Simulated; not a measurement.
Structure data:

```
La S Rb
1.0
     4.33272    0.00000    0.00000
    -2.16636    3.75225    0.00000
     0.00000    0.00000   23.12599
La S Rb
3 6 3
Direct
  0.66667 0.33333 0.83333
  0.33333 0.66667 0.16667
  0.00000 0.00000 0.50000
  0.33333 0.66667 0.90037
  0.00000 0.00000 0.76630
  0.00000 0.00000 0.23370
  0.66667 0.33333 0.09963
  0.66667 0.33333 0.56703
  0.33333 0.66667 0.43297
  0.00000 0.00000 0.00000
  0.66667 0.33333 0.33333
  0.33333 0.66667 0.66667
```

Work out the structure from the coordinates.

The solid is RbLaS2. It is rhombohedral (trigonal R), space group R-3m (No. 166). Its structure type: α-NaFeO₂ type. Content of the cell: 3 Rb, 3 La, 6 S (Z = 3). Around each La lie six S in a distorted octahedral arrangement at 2.94 Å. The S atoms are each bonded to three La and three Rb in a distorted octahedral arrangement (2.94 Å to La, 3.40 Å to Rb). Rb sits among six S in a distorted octahedral arrangement at 3.40 Å. With all bonds counted the structure is a three-dimensional framework. Leaving out the bonds to Rb, what remains is LaS2 layers parallel to (001).

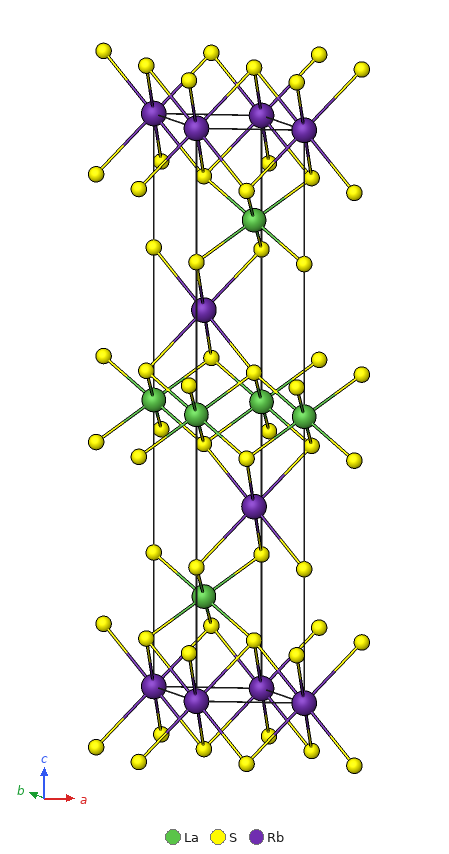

Crystal structure, ball-and-stick style, seen slightly off an axis. The conventional unit cell is outlined; an atom on or near a face, edge or corner is repeated at each equivalent position. Some atoms of the next cells are drawn as well.

Where the cell comes from: a measured structure from the Crystallography Open Database, scaled to 102.6 % of the listed volume. No relaxation was applied. It was run through an electronic-structure code as a DFT input.

Run time: the run behind this (4 atoms in its input) took 54 s (wall time) on one thread (processor not recorded). The program was a development build.
